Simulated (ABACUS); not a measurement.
# A series of single points on CuI

System: CuI (F-43m, 2 atoms in the cell).
Method: Kohn-Sham DFT of a periodic cell, AM05, GBRV ultrasoft 1.5 PBEsol, no spin polarisation (ABACUS 3.10.1).

The 7 runs differ only in the geometry, by an even scaling of the cell at fixed fractional positions. The structure derives from an entry of the Crystallography Open Database.

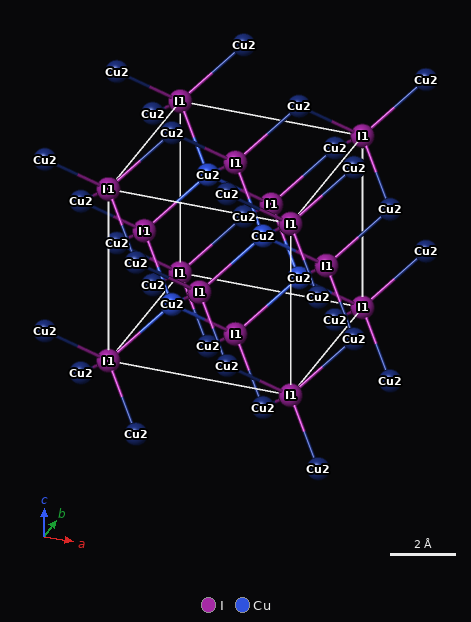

Figure 1. The structure of run 4 (ball-and-stick view of the cell 4 times as large as that of the calculation, set on its symmetry axes, seen at an oblique angle; neighbours outside the cell are drawn fainter; atoms are numbered from 1 in the order of the input).

## Input of run 4
```
INPUT_PARAMETERS
suffix              CuI
calculation         scf
basis_type          pw
pseudo_dir          ./
symmetry            1
dft_functional      GGA_X_AM05+GGA_C_AM05
ecutwfc             40
pseudo_rcut         10
nspin               1
nbands              17
ks_solver           dav
smearing_method     fd
smearing_sigma      0.00367493
scf_thr             1e-08
scf_nmax            100
mixing_type         broyden
mixing_beta         0.7
cal_force           1
cal_stress          1
ecutrho             320
kpar                4
```

## File STRU of run 4
```
ATOMIC_SPECIES
I 126.9045 i_pbesol_v1.uspp.F.UPF
Cu 63.5460 cu_pbesol_v1.2.uspp.F.UPF

LATTICE_CONSTANT
8.1016119478

LATTICE_VECTORS
0.0000000000 0.7071067812 0.7071067812
0.7071067812 0.0000000000 0.7071067812
0.7071067812 0.7071067812 0.0000000000

ATOMIC_POSITIONS
Cartesian

I
0.0
1
0.0000000000 0.0000000000 0.0000000000 1 1 1

Cu
0.0
1
1.0606601718 1.0606601718 1.0606601718 1 1 1
```

## File KPT of run 4
```
K_POINTS
0
Gamma
6 6 6 0 0 0
```

Command:
```bash
OMP_NUM_THREADS=1 mpirun -np 4 abacus > log
```

Lattice vectors (Å) and fractional positions of run 4:
```
   0.000000    3.031500    3.031500
   3.031500    0.000000    3.031500
   3.031500    3.031500    0.000000
I   0.000000  0.000000  0.000000
Cu  0.750000  0.750000  0.750000
```

Run 2 differs from it as follows:
```diff
-8.1016119478
+7.9921172828
```

## Results, with one run withheld

```csv
run,volume per atom (Å³),"free energy per atom, from the lowest run given (meV)",pressure (GPa),gap on the mesh (eV)
1,26.188,0.00,0.61,1.25
2,26.745,?,?,?
3,27.302,1.97,−1.25,1.14
4,27.859,7.33,−2.12,1.09
5,28.417,15.16,−2.78,1.04
6,28.974,25.09,−3.27,0.99
7,29.531,36.89,−3.71,0.95
```

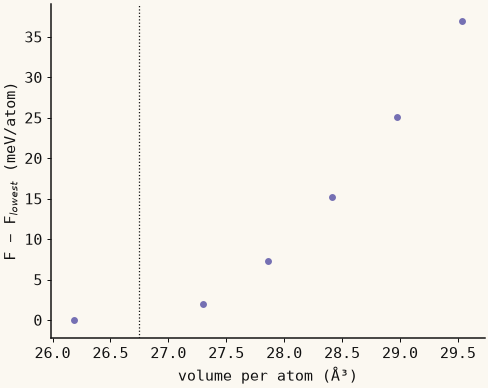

Figure 2. Free energy per atom of the runs given; the dotted line marks run 2.

What should run 2 give?

A cubic polynomial in V^(−2/3) (the Birch–Murnaghan form), fitted to the 6 runs given, misses them by at most 0.01 meV per atom. With x = V^(−2/3) − 0.10843 Å⁻², it reads F = 9.1913 − 5062.5 x + 6.2668e+05 x² + 4.0359e+06 x³ (meV per atom). At run 2 it gives −0.61 meV per atom, and the run itself gives −0.60. The slope of the fit gives a pressure −dF/dV of −0.30 GPa there, and the run prints −0.46 GPa. The two needn't agree exactly: the fit is approximate, and the printed stress carries an error of its own. The fit has its minimum at 26.564 Å³ per atom, where V d²F/dV² gives 45.6 GPa: the bulk modulus at this level, since symmetry fixes the shape and the positions. The gap on the mesh goes, without turning, from 1.25 eV in run 1 to 0.95 eV in run 7; run 2 has 1.19 eV. These are gaps of this functional on this mesh, which can miss the band edges; they aren't the measured gap.

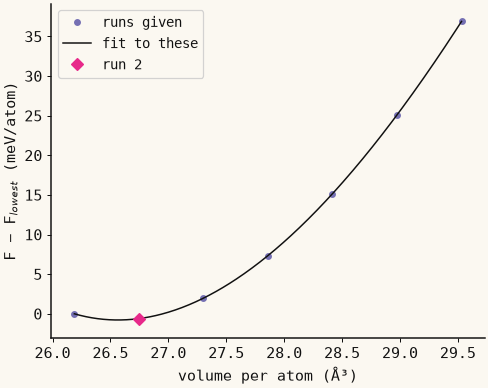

Figure 3. The fit and the withheld run.

## Some lines of the output (run 2)
```
[...]
 E_Fermi        0.5599104504         7.6179724954
 E_Fermi        0.5595879183         7.6135842214
 E_Fermi        0.5609062711         7.6315213311
 E_Fermi        0.5596885807         7.6149538028
 E_Fermi        0.5600147685         7.6193918164
 E_Fermi        0.5601471691         7.6211932177
 E_Fermi        0.5601580303         7.6213409926
 E_Fermi        0.5601319321         7.6209859077
 E_KS(sigma->0) -468.2697277088      -6371.1364977484
 E_Fermi        0.5601288228         7.6209436035
 final etot is -6371.1364978 eV
 EFERMI = 7.6209436035 eV
 TOTAL-PRESSURE: -4.600907 KBAR
 !FINAL_ETOT_IS -6371.1364978200126643 eV
```

Cost: 7 timed runs behind this (AM05 equation of state; inputs of 2 atoms) needed 50 to 73 s of wall time each (median 54 s), on 4 MPI ranks of Intel Xeon Platinum 8259CL (Skylake/Cascade Lake). The hosts were shared, so the times are rough.
